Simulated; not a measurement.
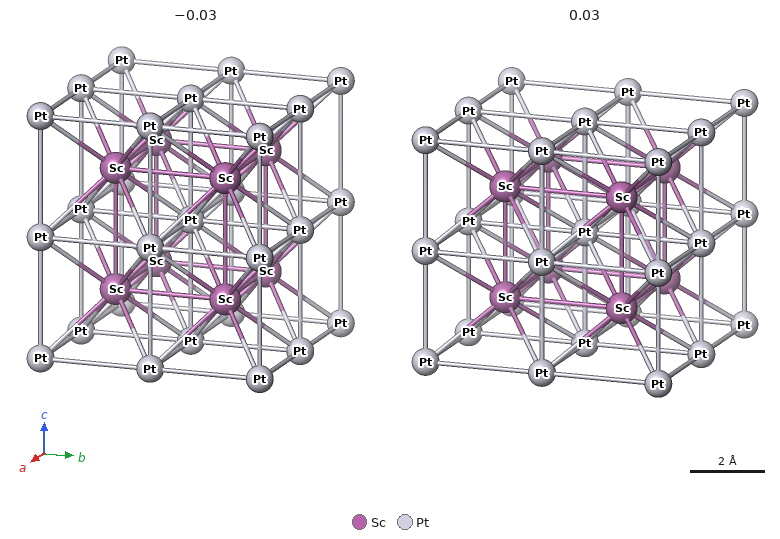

Solid ScPt (set up in Pm-3m), under biaxial strain in the a–b plane (c relaxed, atoms fixed by symmetry), with energies (extrapolated to zero smearing) counted from the relaxed crystal, which is the row at zero. The picture shows the first and the last member. Style: ball-and-stick. Shown: the cell of the calculation, repeated 2 × 2 × 2 with one cell outlined, slightly off an axis.

Computed with an electronic-structure code: DFT PBEsol, scalar-relativistic, plane waves, PAW. Settings: plane-wave cutoff 420 eV; k-point mesh 16 × 16 × 16; occupations gaussian; smearing width 0.1 eV; no spin polarisation; force threshold 0.008 eV/Å.

```tsv
strain	energy (meV/atom)	a (Å)	c (Å)
−0.03	15.92	3.162	3.392
−0.02	?	?	?
−0.01	1.31	3.228	3.302
0.0	0.00	3.260	3.260
0.01	2.17	3.293	3.221
0.02	7.74	3.325	3.175
0.03	13.79	3.358	3.102
```

> One row is withheld. What does the calculation give there?

A parabola through three neighbouring rows (−0.03, −0.01, 0.0) gives, with Lagrange weights, (0.3333)(15.92) + (1.0000)(1.31) + (−0.3333)(0.00) = 6.62 meV/atom. The calculation gives 6.62 meV/atom (a = 3.195 Å, c = 3.346 Å). The estimate is right to the digits shown. From the first member to the last: Sc–Sc 3.392 → 3.102 Å, Pt–Pt 3.392 → 3.102 Å, Sc–Sc 3.162 → 3.358 Å.

The whole series:

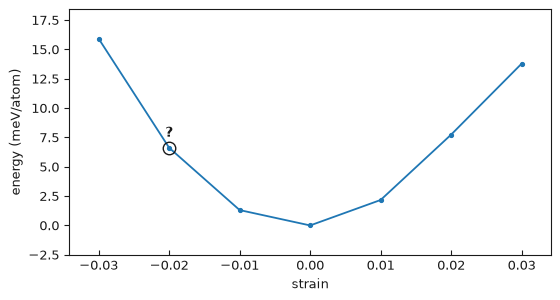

Each member starts from this one structure; whether another phase lies lower wasn't checked.

Wall-clock times with 2 atoms in the input, where recorded: PBEsol single point, 5.2 s on one thread of Arm Neoverse V1; PBEsol cell relaxation (6 runs), 57 to 98 s each on one thread of Intel Xeon Platinum 8259CL (Skylake/Cascade Lake). The times give a sense of scale, and aren't a controlled comparison. The hosts were shared, and the program was a development build.
